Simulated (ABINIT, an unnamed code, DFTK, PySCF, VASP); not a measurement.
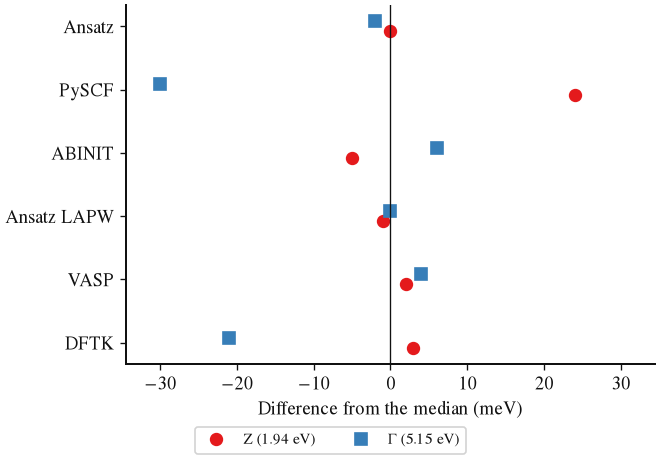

Direct gap at each named k point, for PbS, space group Cmcm, 4 atoms in the primitive cell; a = 6.34 Å, b = 6.34 Å, c = 4.28 Å, α = 90.00°, β = 90.00°, γ = 141.71°. Six runs by five programs used PBE (no spin polarisation, no spin-orbit coupling) on the same cell and 7×7×6 k mesh. The plot shows each result less the median of the plane-wave and all-electron runs, which the legend gives. In reduced coordinates of the cell that was run, Z is (0, 0, 0.5). The smallest gap over all k points computed is less than these values: 1.25 eV in the unnamed code, from the valence top at a point off the named ones to the conduction bottom at a point off the named ones.

Q: How well do the programs agree?

A: The plane-wave and all-electron programs (unnamed code, ABINIT, unnamed-code LAPW, DFTK and VASP) agree within 28 meV at these points. PySCF departs by up to −30 meV (at Γ).

| program | kind | valence electrons | Z (eV) | Γ (eV) |
| --- | --- | --- | --- | --- |
| DFTK | plane waves | 40 | 1.940 | 5.132 |
| VASP | plane waves | 40 | 1.939 | 5.157 |
| unnamed-code LAPW | all-electron | – | 1.936 | 5.153 |
| ABINIT | plane waves | 40 | 1.932 | 5.159 |
| PySCF | local basis | 20 | 1.961 | 5.123 |
| unnamed code | plane waves | 40 | 1.937 | 5.151 |

Settings. dojo.nc.sr.pbe.v0_4_1.standard.upf (PBE), 925 eV cutoff, Fermi-Dirac smearing of 0.05 eV (DFTK 0.8.2). VASP PAW PBE potentials, release 64 (Pb_d, S), 520 eV cutoff, Gaussian smearing of 0.026 eV (VASP). all-electron LAPW, Fermi-Dirac smearing of 0.05 eV (unnamed code). JTH PAW PBE v2.0, 599 eV cutoff, Fermi-Dirac smearing of 0.05 eV (ABINIT 10.8.3 (patched build)). DZVP-MOLOPT-SR/GTH-PBE (potentials made for PBE), 7×7×6 k mesh in the self-consistent step, Fermi-Dirac smearing of 0.05 eV (PySCF 2.14.0). Unnamed-code PAW, 420 eV cutoff, Fermi-Dirac smearing of 0.05 eV (unnamed code).

Spin-orbit coupling is left out, which matters for Pb. The usual form of PbS is rocksalt. PySCF: the basis of atomic orbitals isn't converged, which shifts gaps and empty levels.

Wall-clock times with 4 atoms in the input: PBE single point in the unnamed code (2 runs), 10 to 72 s each on 1 to 2 threads. They ran on various Arm Neoverse and Intel Xeon processors. Each time covers all that its run computed. The hosts were shared with other jobs. The unnamed code was a development build.
